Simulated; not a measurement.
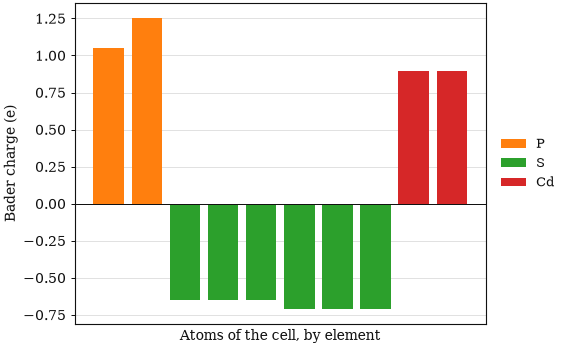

Write a caption with the findings.

Bader charges of the atoms (positive: electrons lost). System: CdPS₃, space group R3, 10 atoms in the cell. Computed with an electronic-structure code: DFT with PBE, PAW plane waves, no spin polarisation, 6×6×6 k mesh, Fermi-Dirac smearing of 0.072 eV.

The Bader charges are P from +1.05 to +1.25 e, Cd +0.90 e and S from −0.71 to −0.65 e. Summed over the cell, P gives up most (2.3 e) and S takes most (4.1 e). The charges of the P atoms differ by up to 0.21 e, so they sit on unlike sites.

The atoms aren't at rest in this cell (largest force 0.5 eV/Å), so the relaxed material can differ.

Run time: the run behind this (10 atoms in its input) took 3.1 min of wall time on one thread (processor not recorded). The program was a development build.
